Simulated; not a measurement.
Single-point calculation of Hf2S (part 2 of 2)

Continued. System: Hf2S (slab, 12 atoms in the cell). Method: DFT PBEsol, scalar-relativistic, plane waves, PAW, no spin polarisation; cutoff 420 eV, 12×12×3 k-mesh, Gaussian smearing of 0.1 eV. The structure derives from a Materials Project entry. It belongs to a series of runs on one base structure; here: k mesh: [12, 12, 3].

Geometry of the input (Å; fractional positions):
```
3.3465  0.0000  0.0000
-1.6733  2.8982  0.0000
0.0000  0.0000  36.5950
S  0.0000  0.0000  0.2049
Hf 0.6667  0.3333  0.2523
Hf 0.3333  0.6667  0.3169
S  0.0000  0.0000  0.3643
Hf 0.3333  0.6667  0.4117
Hf 0.6667  0.3333  0.4763
S  0.0000  0.0000  0.5237
Hf 0.6667  0.3333  0.5711
Hf 0.3333  0.6667  0.6357
S  0.0000  0.0000  0.6831
Hf 0.3333  0.6667  0.7304
Hf 0.6667  0.3333  0.7951
```

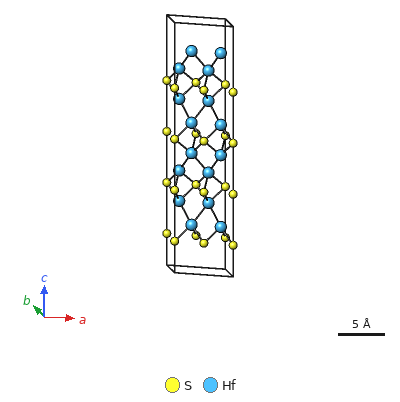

Fig. 1: The input geometry (ball-and-stick view of the 2 × 1 repeat of the cell, with the vacuum cut short, seen slightly off an axis). An atom can appear more than once, as a periodic image.

### Output, continued
```
  k-point 0: bands = ["-52.4486", "-52.2250", "-52.2131", "-52.1903", "-52.1748", "-52.1429", "-51.8217", "-51.4178", "-21.3430", "-21.2602", "-21.1867", "-20.8625", "-20.8625", "-20.8570", "-20.7820", "-20.7320", "-20.7320", "-20.7295", "-20.6988", "-20.6988", "-20.6896", "-20.6896", "-20.6628", "-20.6311", "-20.6311", "-20.5998", "-20.5998", "-20.3228", "-20.3228", "-20.0072", "-19.9146", "-19.9146", "-5.5935", "-5.5294", "-5.3556", "-2.4960", "-2.4506", "-2.4252", "-2.4252", "-2.4176", "-2.4176", "-2.4053", "-2.3563", "-2.2004", "-2.1967", "-2.1967", "-2.1919", "-2.1919", "-2.1905", "-2.1826", "-2.1816", "-2.1816", "-2.1757", "-2.1691", "-2.1691", "-2.1605", "-2.1574", "-2.1574", "-2.1536", "-2.1507", "-2.1492", "-2.1492", "-2.1476", "-2.1476", "-2.1402", "-2.1402", "-2.1392", "-2.1317", "-2.1231", "-2.1212", "-2.1151", "-2.1135", "-2.1135", "-2.1094", "-2.1094", "-2.1000", "-2.0774", "-2.0735", "-1.8002", "-1.8002", "-1.7945", "-1.7852", "-1.7730", "-1.7730", "-1.7343", "-1.4133", "-1.3745", "-1.3745", "-1.3587", "-1.3562", "-1.3562", "-1.3552", "2.0396", "2.3681", "2.7239", "4.6146", "5.0838", "5.8068", "6.4293", "6.4339", "6.4339", "6.5269", "6.5269", "6.6957", "6.6957", "6.7729", "8.5525", "8.8962", "9.2608", "9.4621", "9.4621", "9.7621", "9.9532", "10.3182", "10.3182", "10.3483", "10.3483", "10.3979", "10.5328", "10.5328", "10.7096", "10.7096", "11.0870", "11.0870", "11.1196", "11.5258", "11.5258", "11.8519", "11.8519", "11.8634", "12.4159", "12.4159", "12.4413", "12.6050", "12.6050", "12.9756", "12.9756", "13.0291", "13.0291", "13.3421"]
  k-point 1: bands = ["-52.4486", "-52.2250", "-52.2131", "-52.1903", "-52.1748", "-52.1429", "-51.8217", "-51.4178", "-21.3430", "-21.2602", "-21.1867", "-20.8625", "-20.8625", "-20.8570", "-20.7820", "-20.7320", "-20.7320", "-20.7295", "-20.6988", "-20.6988", "-20.6896", "-20.6896", "-20.6628", "-20.6311", "-20.6311", "-20.5998", "-20.5998", "-20.3228", "-20.3228", "-20.0072", "-19.9146", "-19.9146", "-5.5935", "-5.5294", "-5.3556", "-2.4960", "-2.4506", "-2.4252", "-2.4252", "-2.4176", "-2.4176", "-2.4053", "-2.3563", "-2.2004", "-2.1967", "-2.1967", "-2.1919", "-2.1919", "-2.1905", "-2.1826", "-2.1816", "-2.1816", "-2.1757", "-2.1691", "-2.1691", "-2.1605", "-2.1574", "-2.1574", "-2.1536", "-2.1507", "-2.1492", "-2.1492", "-2.1476", "-2.1476", "-2.1402", "-2.1402", "-2.1392", "-2.1317", "-2.1231", "-2.1212", "-2.1151", "-2.1135", "-2.1135", "-2.1094", "-2.1094", "-2.1000", "-2.0774", "-2.0735", "-1.8002", "-1.8002", "-1.7945", "-1.7852", "-1.7730", "-1.7730", "-1.7343", "-1.4133", "-1.3745", "-1.3745", "-1.3587", "-1.3562", "-1.3562", "-1.3552", "2.0396", "2.3681", "2.7239", "4.6146", "5.0837", "5.8067", "6.4293", "6.4339", "6.4339", "6.5269", "6.5269", "6.6957", "6.6957", "6.7729", "8.5525", "8.8962", "9.2608", "9.4621", "9.4621", "9.7621", "9.9532", "10.3182", "10.3182", "10.3483", "10.3483", "10.3979", "10.5328", "10.5328", "10.7096", "10.7096", "11.0870", "11.0870", "11.1196", "11.5258", "11.5258", "11.8519", "11.8519", "11.8633", "12.4159", "12.4159", "12.4413", "12.6050", "12.6050", "12.9756", "12.9756", "13.0291", "13.0291", "13.3421"]
  k-point 2: bands = ["-52.4472", "-52.2230", "-52.2119", "-52.1883", "-52.1741", "-52.1423", "-51.8203", "-51.4166", "-21.3346", "-21.2506", "-21.1779", "-20.9130", "-20.8696", "-20.8491", "-20.7997", "-20.7759", "-20.7405", "-20.7171", "-20.7112", "-20.7073", "-20.7012", "-20.6944", "-20.6567", "-20.6473", "-20.6349", "-20.6244", "-20.6036", "-20.3550", "-20.3296", "-20.0052", "-19.9360", "-19.9201", "-5.5238", "-5.4666", "-5.2911", "-2.4496", "-2.4298", "-2.4266", "-2.4254", "-2.4178", "-2.4167", "-2.4032", "-2.3589", "-2.1983", "-2.1964", "-2.1959", "-2.1918", "-2.1906", "-2.1889", "-2.1822", "-2.1808", "-2.1803", "-2.1737", "-2.1705", "-2.1695", "-2.1588", "-2.1576", "-2.1570", "-2.1522", "-2.1499", "-2.1489", "-2.1487", "-2.1477", "-2.1463", "-2.1411", "-2.1407", "-2.1368", "-2.1345", "-2.1215", "-2.1204", "-2.1177", "-2.1147", "-2.1141", "-2.1096", "-2.1095", "-2.1027", "-2.0799", "-2.0763", "-1.8002", "-1.7989", "-1.7921", "-1.7838", "-1.7743", "-1.7733", "-1.7371", "-1.4114", "-1.3743", "-1.3733", "-1.3616", "-1.3593", "-1.3565", "-1.3500", "2.1890", "2.5020", "2.8382", "4.7358", "5.1817", "5.7554", "6.0771", "6.1999", "6.3751", "6.3896", "6.4706", "6.6218", "6.6393", "6.9272", "8.3667", "8.6597", "8.9178", "9.2259", "9.4595", "9.7975", "9.8687", "10.1738", "10.2632", "10.4062", "10.4480", "10.4891", "10.5112", "10.6581", "10.8013", "10.8279", "10.9388", "11.0966", "11.2826", "11.4621", "11.4963", "11.7474", "11.9514", "12.0263", "12.3740", "12.4747", "12.5132", "12.6285", "12.7633", "12.7853", "12.8794", "12.9162", "13.1677", "13.3150"]
  k-point 49: bands = ["-52.4252", "-52.1933", "-52.1856", "-52.1694", "-52.1450", "-52.1435", "-51.7978", "-51.3971", "-21.2174", "-21.1939", "-21.1461", "-21.1116", "-21.0968", "-21.0618", "-21.0596", "-21.0483", "-21.0244", "-20.9303", "-20.8669", "-20.8611", "-20.8396", "-20.8341", "-20.7848", "-20.7529", "-20.7429", "-20.7170", "-20.6221", "-20.6203", "-20.5847", "-20.1722", "-20.1119", "-19.9835", "-4.2983", "-4.2887", "-4.0968", "-2.4373", "-2.4369", "-2.4333", "-2.4110", "-2.4106", "-2.3991", "-2.3679", "-2.1916", "-2.1879", "-2.1846", "-2.1804", "-2.1801", "-2.1787", "-2.1787", "-2.1732", "-2.1731", "-2.1670", "-2.1645", "-2.1642", "-2.1601", "-2.1563", "-2.1480", "-2.1469", "-2.1465", "-2.1454", "-2.1432", "-2.1411", "-2.1392", "-2.1345", "-2.1308", "-2.1290", "-2.1256", "-2.1232", "-2.1216", "-2.1148", "-2.1137", "-2.1110", "-2.1110", "-2.0972", "-2.0906", "-2.0889", "-2.0695", "-1.7908", "-1.7855", "-1.7852", "-1.7818", "-1.7667", "-1.7563", "-1.7497", "-1.5240", "-1.4047", "-1.3823", "-1.3719", "-1.3717", "-1.3634", "-1.3485", "-0.9504", "3.2615", "3.2693", "3.4507", "3.5063", "3.5365", "3.7113", "4.2125", "4.2673", "4.4420", "6.5694", "6.8360", "7.8751", "8.1112", "8.2101", "8.2816", "8.5469", "8.7218", "8.7369", "8.7471", "8.8750", "9.0853", "9.1129", "9.4987", "9.5159", "10.0022", "10.0318", "10.0499", "10.2283", "10.2488", "11.8842", "12.1869", "12.5172", "12.6683", "12.8874", "13.1280", "13.1541", "13.2330", "13.2848", "13.3860", "13.3879", "13.6932", "13.7019", "13.9779", "14.1010", "14.1110", "14.3095", "14.7068", "14.7198"]
```

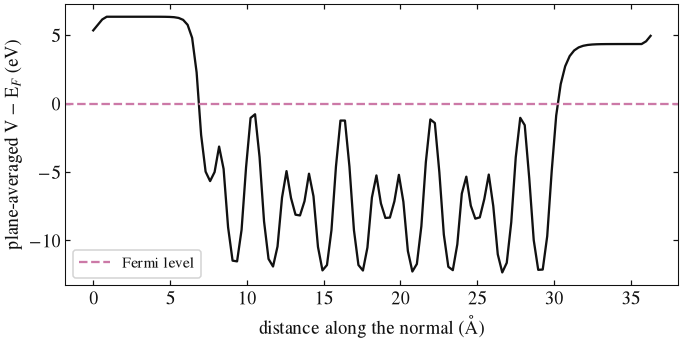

Fig. 2: Plane average of the electrostatic potential energy of an electron across the cell, from the Fermi level. The vacuum level lies 4.35 eV above the Fermi level on the upper side and 6.34 eV on the lower.

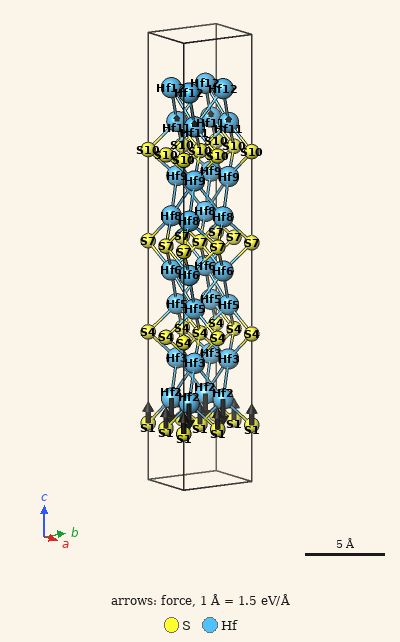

Fig. 3: Forces on the atoms as black arrows (ball-and-stick view of the 2 × 2 repeat of the cell, with the vacuum cut short, seen slightly off an axis; atoms are numbered from 1 in the order of the input); the smallest are left out. The largest act on Hf2 (2.60 eV/Å); S1 (2.12 eV/Å). The geometry is not a stationary point of this energy.

### Results in brief

| quantity | value |
| --- | --- |
| outcome | converged |
| electrons treated | 232 |
| free energy | −128334.2420 eV |
| work function, top face | 4.35 eV |
| work function, bottom face | 6.34 eV |
| Fermi energy | 9.881 eV |
| gap on the k-point mesh | none (metallic) |
| work function (upper face) | 4.35 eV |
| largest force (length of the vector) | 2.599 eV/Å |
| wall time | 5.5 min |
| peak memory | 1.8 GiB |

### Notes

Spin–orbit coupling is left out, which matters for Hf.

Hardware used: one thread of Intel Xeon at 2.7 GHz. The host was shared with other jobs. The program was a development build.
